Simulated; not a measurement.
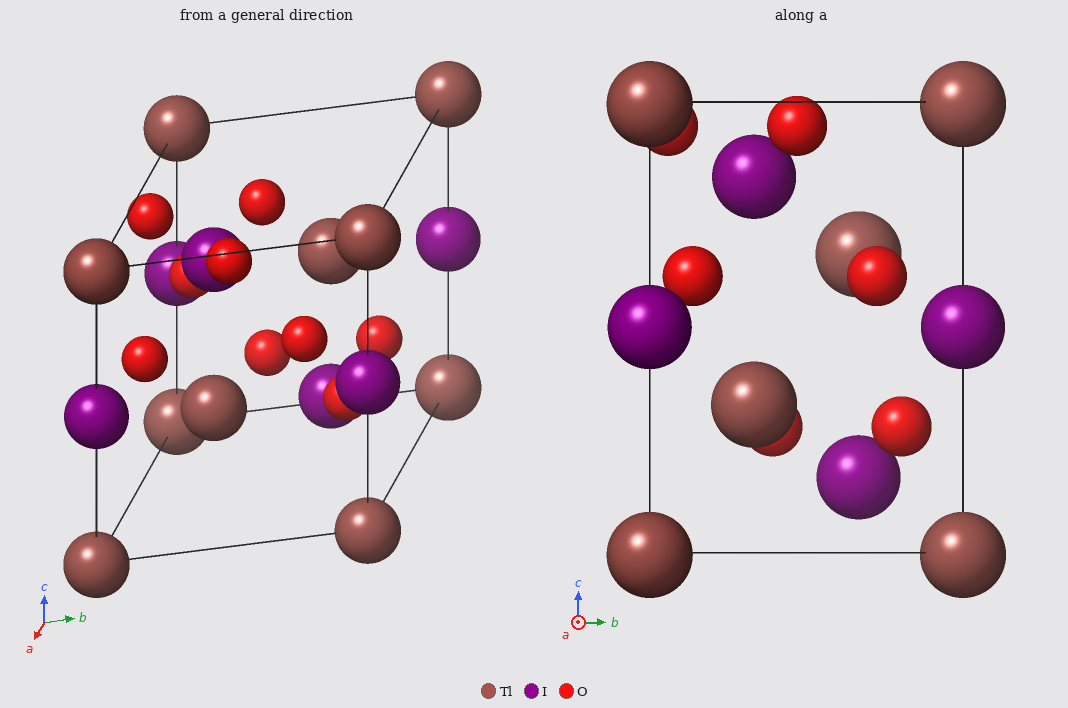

Structure drawing (spheres-only), viewed from a general direction and along the a axis. The box is the conventional unit cell; atoms on or close to its faces, edges and corners are drawn wherever they repeat.

The lattice constants are a = 6.59 Å, b = 6.59 Å, c = 8.21 Å, α = 90.00°, β = 90.00°, γ = 120.00°.

### Which compound is drawn?

TlIO3. The cell holds 3 Tl, 3 I, 9 O, counting shared atoms by their share.

### Give the crystal system and centring.

Rhombohedral (trigonal R) lattice; the crystal system is trigonal.

### State the space group and its number.

R3m (No. 160), with Tl on 3a, I on 3a and O on 9b.

The model was built from a structure listed in the Materials Project. The cell was then strained or its atoms displaced on purpose. It went into a calculation with the program.

At this level of theory the cell isn't at rest (force components up to 0.8 eV/Å), so its distances can differ from those at equilibrium, the more so the softer the solid.

Time and hardware: the PBE single point behind this (5 atoms in its input) took 15 s of wall time on one thread (processor not recorded). The program was a development build.
